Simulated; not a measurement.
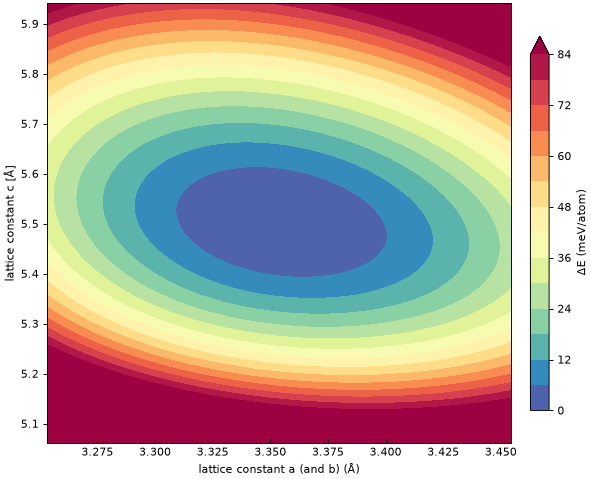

Energy landscape of InGaN₂ (P3m1, No. 156; 4 atoms in the cell). 
- The energy is mapped over the lattice constants a and c of the conventional cell.
- Coordinates scanned: (1) lattice constant a (and b); (2) lattice constant c.
- Nothing is relaxed (fractional coordinates fixed).
- The grid has 7 × 7 points.
- Points are written as (first, second).
- All energies are given in meV/atom relative to the lowest grid point.
- The band gap closes in part of the range.
- These are results of DFT PBEsol, scalar-relativistic, plane waves, PAW, not measurements. Settings: cutoff 520 eV, k-mesh 12×12×6 in the order of the run's cell vectors, gaussian smearing 0.03 eV, no spin polarisation.

In the figure: filled contours, one colour for all values above the top of the scale. Between grid points the surface is interpolated. 

> Where are the wells?

The lowest grid point is at (3.354 Å, 5.501 Å). No other kind of well shows on this grid. The highest grid point, (3.253 Å, 5.061 Å), lies 194 meV/atom above the lowest. Round the minimum the valley is somewhat tilted: raising lattice constant a (and b) shifts the best value of lattice constant c downwards (coupling k₁₂/√(k₁₁k₂₂) about 0.2).

Each point was launched as `dft run input.yaml --threads 1 --pin off --max-ram 2048MiB --backend cpu --events-out ev --progress --plain --runs-dir out`. Time for the 49 points that were run: 15 min on 1 thread of Intel(R) Xeon(R) Platinum 8175M CPU @ 2.50GHz (Skylake/Cascade Lake), on a shared host.

PAW datasets: the set soft_1.
